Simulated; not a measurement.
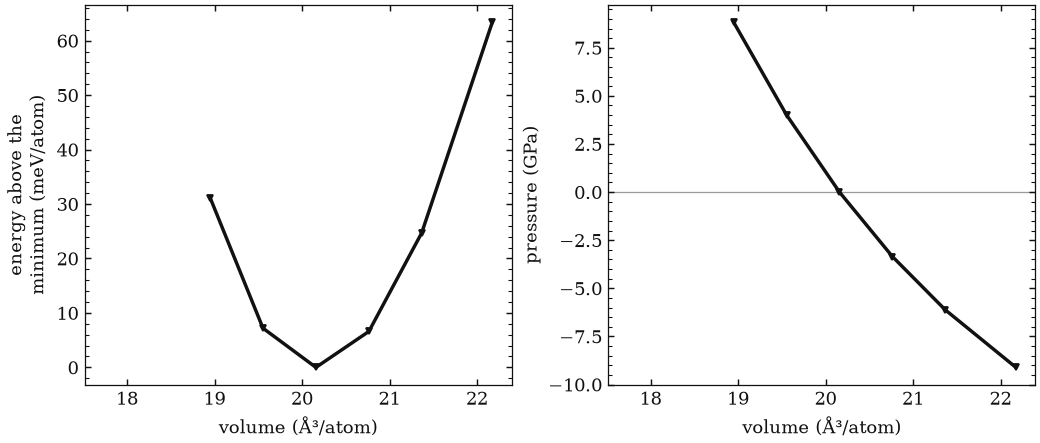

Plotted: energy above the minimum and pressure against volume for SbPd, space group P6_3/mmc (No. 194).

Starting cell:
```
CELL_PARAMETERS angstrom
4.08766 0.00000 0.00000
-2.04383 3.54002 0.00000
0.00000 0.00000 5.57244
ATOMIC_POSITIONS crystal
Sb 0.33333 0.66667 0.25000
Sb 0.66667 0.33333 0.75000
Pd 0.00000 0.00000 0.00000
Pd 0.00000 0.00000 0.50000
```

Computed with an electronic-structure code: third-order Birch-Murnaghan fit to density functional energies at scaled volumes of the given relaxed cell, shape and atoms relaxed at each volume (as far as symmetry leaves them free); energies count from the fitted minimum; plane waves with PAW datasets, Γ-centred k mesh. Level: PBEsol, no spin polarisation.

wave cutoff 420 eV; k mesh 12×12×8; occupations Gaussian; smearing width 0.1 eV.

The points at volume 17.740 Å³/atom and 18.345 Å³/atom are left out of the plot. What values does the calculation give there?

| volume (Å³/atom) | energy above the minimum (meV/atom) | pressure (GPa) |
| --- | --- | --- |
| 17.740 | 142.8 | 21.60 |
| 18.345 | 75.0 | 14.61 |

Wall-clock times with 4 atoms in the input, where recorded: PBEsol fixed-volume relaxation (7 runs), 25 to 44 s each; PBEsol cell relaxation, 65 s. They ran on one thread of Arm Neoverse V2. This isn't a like-for-like benchmark. The hosts were shared, and the program was a development build.
